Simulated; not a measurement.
## Single-point calculation, with input and output: Al

Al (Cm, 8 atoms in the cell), computed with DFT LDA+D3(BJ), scalar-relativistic, plane waves, PAW, PAW set soft_1, no spin polarisation.

The structure derives from a Materials Project entry. Figures and captions count atoms from 1; the log counts them from 0 in places.

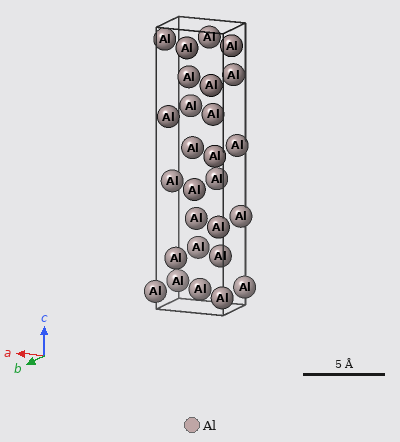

**Figure 1.** The structure (spheres-only view of the cell 2 times as large as that of the calculation, set on its symmetry axes, seen at an oblique angle). An atom can appear more than once, as a periodic image.

**Results in brief**

- outcome: converged
- space group (tolerance 0.01 Å): Cm (8)
- electrons treated: 24
- free energy: −4105.7541 eV
- Fermi energy: 8.599 eV
- gap on the k-point mesh: none (metallic)
- pressure: 0.29 GPa
- largest force (length of the vector): 0.229 eV/Å
- hardware: 2 threads of Arm Neoverse N1, 98 GiB of memory available, shared host
- wall time: 50 s (CPU time 99 s)
- peak memory: 0.64 GiB

**Notes**

Notes on the run: the PAW datasets were made with another functional; the dispersion correction has no parameters fitted for this combination and takes those fitted for PBE.

**Input file**
```yaml
crystal:
  lattice:
    - [-2.7749349733, 0.0, 0.0]
    - [-1.3874674867, -2.4031641807, 0.0]
    - [-0.9249783244, -0.5340364846, 18.213157179]
  atoms:
    - { symbol: Al, position: [-0.0138888889, -0.0138888889, 0.0625] }
    - { symbol: Al, position: [-0.125, -0.125, 0.5625] }
    - { symbol: Al, position: [0.1805555556, 0.1805555556, 0.6875] }
    - { symbol: Al, position: [0.2916666667, 0.2916666667, 0.1875] }
    - { symbol: Al, position: [-0.1805555556, -0.1805555556, 0.8125] }
    - { symbol: Al, position: [-0.0694444444, -0.0694444444, 0.3125] }
    - { symbol: Al, position: [0.4583333333, 0.4583333333, 0.9375] }
    - { symbol: Al, position: [0.5694444444, 0.5694444444, 0.4375] }
basis:
  ecutwfc: 420
kpoints:
  mp_grid: { grid: [16, 16, 3] }
hamiltonian:
  xc: lda
  pseudopotentials: { kind: paw, paw: { folder: soft_1 } }
  dispersion: d3bj
scf:
  occupations: { method: gaussian, width: 0.15 }
output:
  forces: true
  stress: true
  eigenvalues: true
  write_density: true
  write_potential: true
  elf: true
  volumetric_format: npy
```

Command:
```bash
dft run input.yaml --threads 2 --pin off --max-ram 4096MiB --backend cpu --events-out ev --progress --plain --runs-dir out
```

**Log**
```
Warning: [file] the record states the generating functional pbe (its physics header spells it `PBE`), which answers neither for hamiltonian.xc's functional nor for the lda family's — results may be inconsistent (PPs are generated against a specific XC)
Warning: the engine holds no damping parameters fitted to this dispersion correction and functional, so the run takes those fitted to pbe (hamiltonian.dispersion, under Limitations)
Engine: dft, aarch64-unknown-linux-gnu
Pseudopotentials: kind: paw
Pseudopotential: Al, paw, valence charge 3, recommended cutoff 420 eV (normal), [file]
Functional definition: SPW92
  exchange = slater_x
  correlation = pw_c
Crystal: 8 atoms, lattice volume = 121.457 Å³
Basis set: ecut = 420 eV, 2383 PW (Γ)
Bands: 20, of which v1, the nominal top of the filled ones, is band 12 counted from 1 (11 counted from 0)
Symmetry: 2 space group operations
Space group: Cm (ITA 8), of the structure as read, at distance tolerance 5.0e-5 Å
k-points: 209 of 768 (time reversal used)
Non-local potential: Al, projectors of the file, l = 0: 2, l = 1: 2, l = 2: 1
PAW form: soft (Blöchl's): semilocal exchange-correlation on the pseudo side does not see the compensation charge
PAW frozen core: Al, regenerated for the run's functional, and the local potential with it (the file was generated under x = pbe(κ = 0.804, μ = 0.2195149727645171), c = pbe(β = 0.06672455060314922))
PAW one-centre angular grid: Al, 110 points (default); XC on 64 Gauss nodes
Initial density: superposition of atomic densities (chi_scale 0.1, normalization cell)
Initial wavefunctions: pseudopotential atomic-orbital guess
Functional: x = slater, c = lda
SCF iter   1: F=—  HF=-4106.243741 eV  |F-HF|=—  |Δ(HF+E_count)|=         —  Δρ=2.20e-2  dr2=5.95e-1  ethr=3.10e-3  ⟨swp⟩=6.4  Hψ=24368  notcnv=0  defer=3
preconditioner: auto → Kerker (q_TF=auto, 2.082 Å⁻¹)  [metal: Δε(μ)=0.005 eV  Ē_g=7.701 eV  σ=0.150 eV  W_gap=0.02  n_scr=12 (ndim 8)  ℏωp=16.5 eV  f_vac=0.000  D(μ)=3.08/eV (n_scr^D=12)]
SCF iter   2: F=—  HF=-4105.927267 eV  |F-HF|=—  |Δ(HF+E_count)|=   3.16e-1  Δρ=1.43e-2  dr2=2.53e-1  ethr=2.48e-3  ⟨swp⟩=1.0  Hψ=5852  notcnv=0  defer=5
SCF iter   3: F=—  HF=-4105.755457 eV  |F-HF|=—  |Δ(HF+E_count)|=   1.72e-1  Δρ=9.90e-4  dr2=1.24e-3  ethr=1.06e-3  ⟨swp⟩=1.0  Hψ=3784  notcnv=0  defer=6
SCF iter   4: F=—  HF=-4105.754108 eV  |F-HF|=—  |Δ(HF+E_count)|=   1.35e-3  Δρ=8.56e-5  dr2=7.95e-6  ethr=5.17e-6  ⟨swp⟩=2.6  Hψ=6214  notcnv=0  defer=6
SCF iter   5: F=—  HF=-4105.754103 eV  |F-HF|=—  |Δ(HF+E_count)|=   4.83e-6  Δρ=1.86e-5  dr2=3.84e-7  ethr=3.31e-8  ⟨swp⟩=2.1  Hψ=6342  notcnv=0  defer=7
SCF iter   6: F=-4105.754103 eV  HF=-4105.754103 eV  |F-HF|=3.70e-9  |Δ(HF+E_count)|=   6.32e-8  Δρ=1.71e-6  dr2=6.30e-9  ethr=4.17e-10  ⟨swp⟩=11.1  Hψ=26728  notcnv=0
SCF 1 converged in 6 iterations: F = -4105.754103 eV  dr2 = 6.30e-9
  greatest PAW one-centre occupation: 0.466 electrons in one spin orbital (limit 2), on the Al atom at site 0 (counted from 0), in its partial waves of l = 0
```

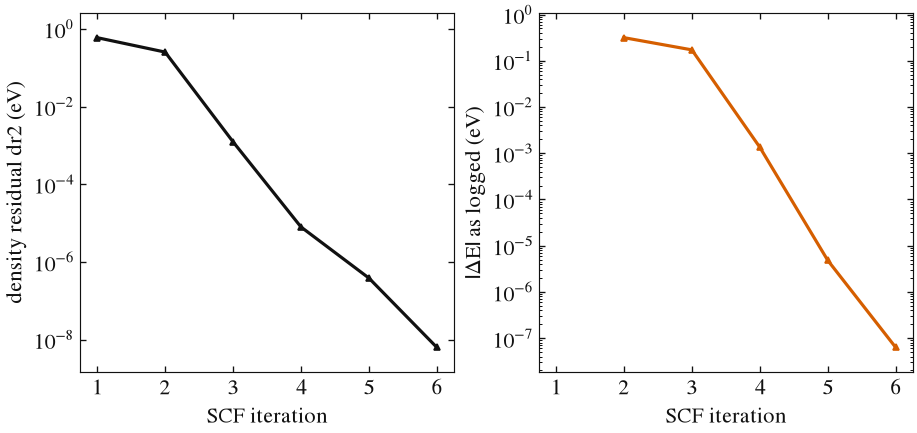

**Figure 2.** Convergence of the self-consistent field: density residual dr2 and size of the energy change against the SCF iteration. The residual falls at every step.

```
SCF converged after 6 iterations
Free energy (F): -4105.754103 eV
Harris-Foulkes:  -4105.754103 eV  (|F-HF|=3.70e-9)
Internal energy: -4105.719726 eV  (E = F + TS)
E sigma→0 (E₀):  -4105.736914 eV
Entropy (-TS):   -0.034377 eV (-4.297 meV/atom)
Fermi energy:    8.598861 eV
--- Per-component energies (eV) ---
  E_band       = 95.475641
  E_kinetic    = 190.650260
  E_local      = 89.255650  (includes V_loc(G=0)·N_el)
  E_nonlocal   = 87.223739
  E_hartree    = 0.876935
  E_xc         = -303.904895
  E_vxc        = -241.819466  (∫ρ·V_xc dr)
  E_paw        = -3562.767216  (= ΣΔE_a)
  E_vpaw       = -31.588438  (= ΣTr[D̂ρ^β])
  E_aug_tail   = -0.000033  (compensation charges beyond the density's cutoff)
  E_ewald      = -604.565142
  E_disp       = -2.934756  (pairwise vdW)
  E_core_change = 0.445733  (= ΣΔE_core)
  E_smearing   = -0.034377  (= −TS)
  E_closure    = -0.000000  (closes the sum)
  Σ components = -4105.754103   (vs F -4105.754103, Δ=0.00e0)
--- Forces (eV/Å), atoms counted from 1 ---
  atom   1  Al    -0.10930532    -0.06310746     0.14436544
  atom   2  Al     0.00306425     0.00176915    -0.00615762
  atom   3  Al    -0.00654455    -0.00377850    -0.01064168
  atom   4  Al     0.03383995     0.01953750     0.03721782
  atom   5  Al     0.03391513     0.01958091     0.05657476
  atom   6  Al    -0.00394628    -0.00227839     0.00386779
  atom   7  Al     0.04883191     0.02819312    -0.22189927
  atom   8  Al     0.00014472     0.00008355    -0.00332726
  max |Σ_I F_I| component: 1.88e-7 eV/Å
--- Stress (GPa, compression-positive) ---
       -0.120696      -0.147370      -0.120861
       -0.147370       0.049472      -0.069779
       -0.120861      -0.069779       0.931676
  P = ⅓ Tr σ = 0.2868 GPa (2.868 kbar)
--- Band table (eV; the first three rows and the last of 209) ---
  k-point 0: bands = ["-3.0657", "-2.6243", "-2.6188", "-1.2991", "-1.2978", "0.8766", "0.8780", "3.7119", "4.0377", "7.6373", "7.6434", "12.0947", "12.1102", "17.0836", "17.1278", "19.8850", "19.9498", "19.9842", "20.0450", "20.0538"]
  k-point 1: bands = ["-3.0163", "-2.8681", "-2.2772", "-1.8359", "-0.6662", "0.0596", "1.7847", "2.7773", "5.0577", "6.3065", "9.0537", "10.5426", "13.7259", "15.4014", "18.7784", "19.8971", "19.9180", "19.9746", "19.9968", "20.0459"]
  k-point 2: bands = ["-2.9659", "-2.5347", "-2.5095", "-1.2243", "-1.1756", "0.9381", "1.0100", "3.7970", "4.1414", "7.6731", "7.7879", "12.1152", "12.2488", "17.0367", "17.1601", "17.9621", "18.2169", "18.4874", "18.7477", "18.8828"]
  k-point 208: bands = ["3.1535", "3.2399", "3.2977", "3.4904", "3.6665", "4.0097", "4.1271", "4.7153", "4.9367", "5.7942", "5.9671", "6.7085", "7.3151", "8.2587", "8.5230", "9.4612", "10.3973", "11.4649", "11.7811", "12.9578"]
```

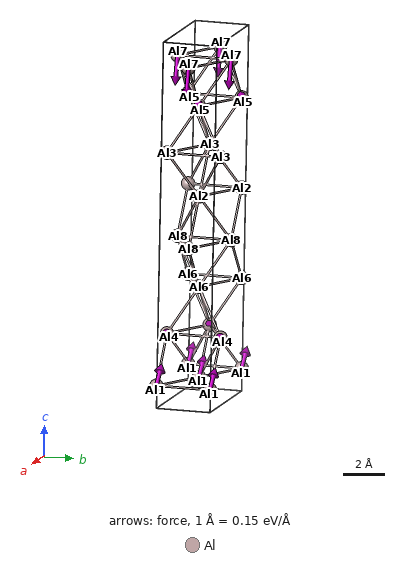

**Figure 3.** Forces on the atoms as pink arrows (ball-and-stick view of the cell 2 times as large as that of the calculation, set on its symmetry axes, seen slightly off an axis; atoms are numbered from 1 in the order of the input); the smallest are left out. The largest act on Al7 (0.23 eV/Å); Al1 (0.19 eV/Å); Al5 (0.07 eV/Å). The geometry is not a stationary point of this energy.

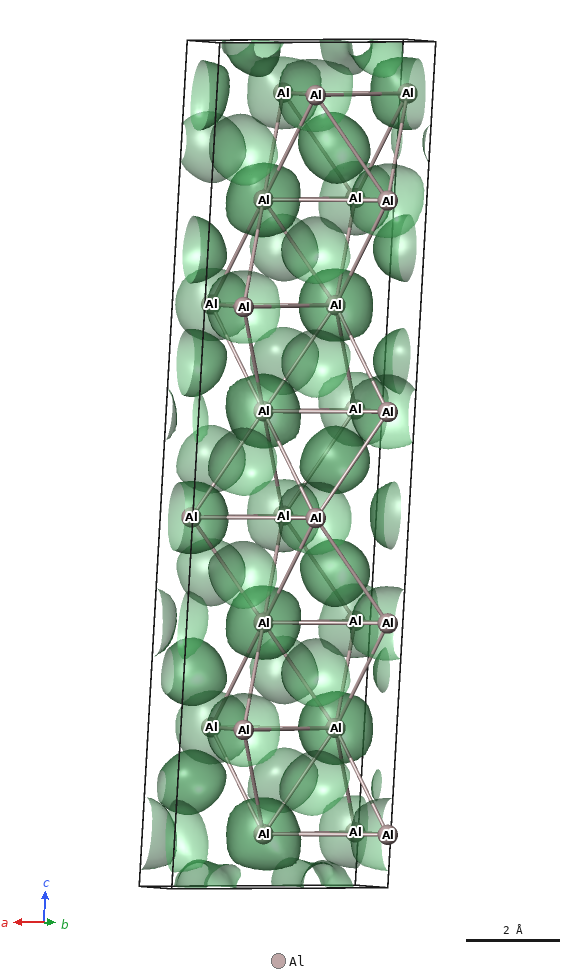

**Figure 4.** Isosurface of the electron localisation function at 0.45 (green), seen at an oblique angle. Only the valence region is drawn (cores and ρ < 0.01 e/Å³ removed). Sticks mark near contacts. The outline is the cell set on symmetry axes. Values along some short contacts: Al–Al (2.68 Å): the ELF peaks at about 0.70 between the atoms. Al–Al (2.77 Å): the ELF peaks at about 0.65 between the atoms. The plotted fields are those of the smooth pseudo-waves, so they aren't physical inside the PAW spheres.

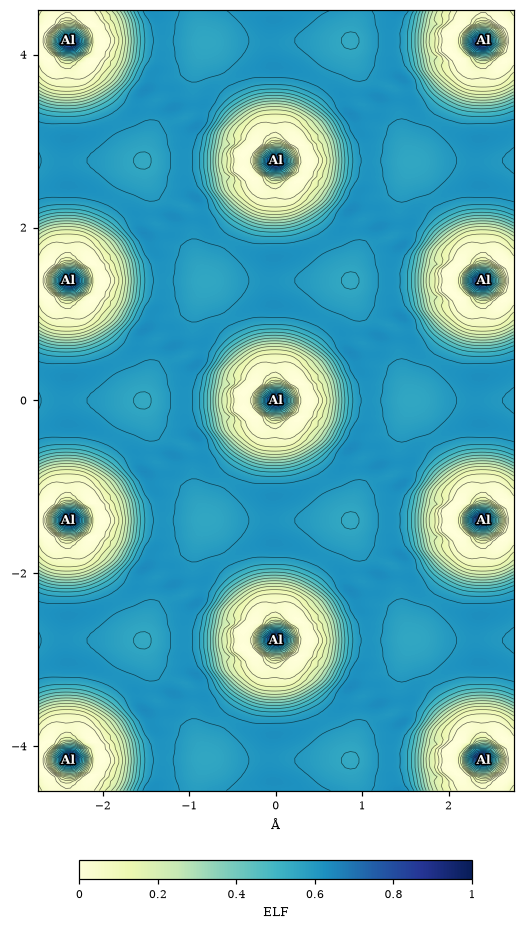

**Figure 5.** ELF on the (001) plane of the conventional cell. The section cuts through Al sites. Al–Al (2.77 Å): the ELF peaks at about 0.65 between the atoms.
